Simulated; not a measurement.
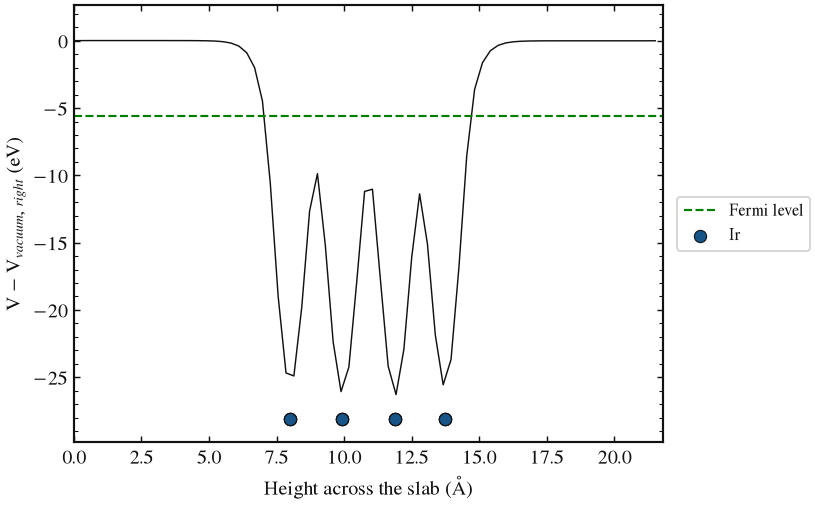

Plane-averaged electrostatic potential energy of an electron across the slab; circles at the bottom mark the heights of the atoms (positions after relaxation).

The material is a (100) slab cut from Ir (Fm-3m), 16 atoms in the cell.

DFT PBE, scalar-relativistic, plane waves, PAW, no spin polarisation, 4×4×1 k mesh, Gaussian smearing of 0.1 eV.

Question: What is the work function?

Answer: The work function is 5.60 eV on the top face and 5.62 eV on the bottom face. The two vacuum levels nearly agree, so the slab has next to no dipole along its normal.

Question: How thick are slab and vacuum?

Answer: The outermost atoms are 5.7 Å apart, which leaves 16.1 Å of vacuum in a cell 21.8 Å high.

Spin-orbit coupling is left out, which matters for Ir.

Timing: a run of the PBE relaxation behind this (16 atoms in its input) took 45 s on 4 threads of Intel Xeon 6975P-C (Granite Rapids), with a peak memory of 2.1 GiB. The host was shared with other jobs. The program was a development build.
